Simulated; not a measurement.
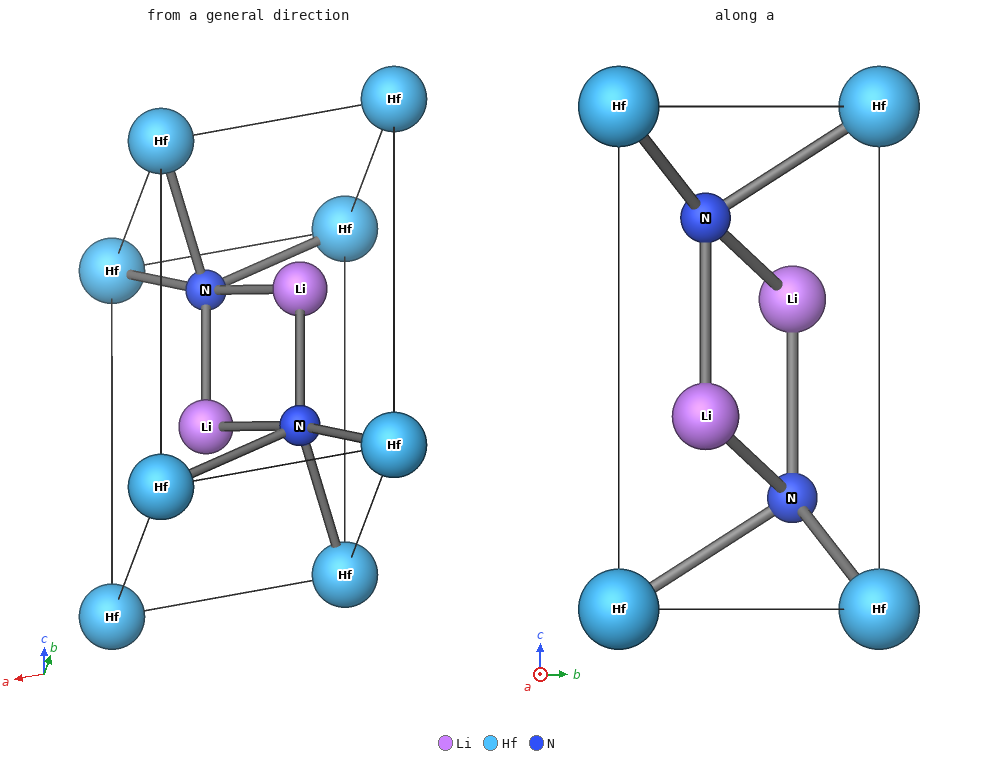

The image is a ball-and-stick drawing of a crystal, viewed from a general direction and along the a axis. Atoms at the boundary of the conventional unit cell (the box) are drawn once for each face, edge or corner they touch.

Bonds are drawn for Hf–N up to 2.80 Å, Li–N up to 2.59 Å (cut-off distances).

Which compound is drawn?

Answer. Li2HfN2. The cell holds 2 Li, 1 Hf, 2 N, counting shared atoms by their share.

What are the crystal system and the lattice centring?

Answer. Primitive hexagonal lattice; the crystal system is trigonal.

What space-group symmetry does the structure have?

Answer. P-3m1 (No. 164), with Li on 2d, Hf on 1a and N on 2d.

To which structure type does it belong?

Answer. CaAl₂Si₂ type.

What kind of network do the bonds form?

Answer. With all bonds counted the structure is a three-dimensional framework. Leaving out the bonds to Li, what remains is HfN2 layers parallel to (001).

Source of the structure: a structure listed in the Materials Project. Earlier steps of the study, as a rule a relaxation of our own, may have changed the cell and positions, so they can lie some per cent off the listed ones. It was the input of a calculation with the program.

Timing: the run behind this (5 atoms in its input) needed 45 s on 4 threads of Intel Xeon 6975P-C (Granite Rapids), with a peak memory of 1.8 GiB. Command: `dft run input.yaml --threads 4 --pin off --max-ram 5529MiB --backend cpu --events-out ev --progress --plain --runs-dir out`. The host was shared, so the time is rough. The program was a development build.
